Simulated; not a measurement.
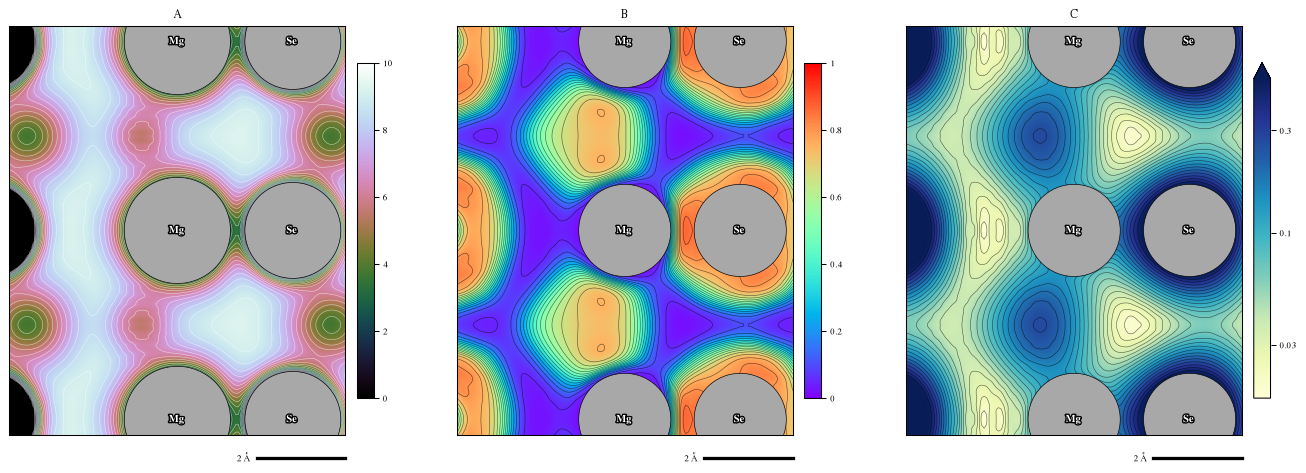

MgSe: 3 fields on the (11̄0) plane of the conventional cell, with unlabelled colour scales. Grey discs cover the atomic cores.

Space group P6₃mc; a cell that goes back to a database of computed crystals (as listed there, or changed since), not necessarily the ambient phase.

Theory: DFT PBE, scalar-relativistic, plane waves, PAW.

Input file:

```
crystal:
  lattice:
    - [4.2214672133, 0.0, 0.0]
    - [-2.1107336067, 3.655897848, 0.0]
    - [0.0, 0.0, 6.81671783]
  atoms:
    - { symbol: Mg, position: [0.66666667, 0.33333333, 0.49831224] }
    - { symbol: Mg, position: [0.33333333, 0.66666667, 0.99831224] }
    - { symbol: Se, position: [0.66666667, 0.33333333, 0.87668776] }
    - { symbol: Se, position: [0.33333333, 0.66666667, 0.37668776] }
basis:
  ecutwfc: 420
kpoints:
  mp_grid: { grid: [6, 6, 4] }
hamiltonian:
  xc: pbe
scf:
  occupations: { method: gaussian, width: 0.02 }
output:
  forces: true
  stress: true
  eigenvalues: true
  write_density: true
  write_potential: true
  elf: true
  volumetric_format: npy
relax:
  adjacent_minimum: "off"
  f_tol: 0.005
  max_steps: 80
  cell: { stress_tol: 0.05 }
```

Launched as:

```sh
dft run input.yaml --threads 1 --pin off --max-ram 2560MiB --backend cpu --events-out ev --progress --plain --runs-dir out
```

Below, planes, directions and counts refer to the conventional cell (a = 4.26 Å, b = 4.26 Å, c = 6.86 Å, α = 90.00°, β = 90.00°, γ = 120.00°).

The fields are those of the relaxed geometry.

**Match the panels to the quantities (electron localisation function, electrostatic potential energy of an electron and valence pseudo-density).**

Panel A: electrostatic potential energy of an electron (low next to the atoms, rising into the space between them). Panel B: electron localisation function. Panel C: valence pseudo-density. From the grid: Mg–Se (2.60 Å): ρ is about 0.34 e/Å³ halfway; the ELF peaks at about 0.85 in the valence shell of Se, 1.2 Å from its nucleus, and falls to about 0.05 next to Mg; a closed-shell, largely ionic contact.

Cost: a run of the PBE cell relaxation behind this (4 atoms in its input) took 31 s on one thread of Intel Xeon Platinum 8259CL (Skylake/Cascade Lake). The host was shared, and the program was a development build.
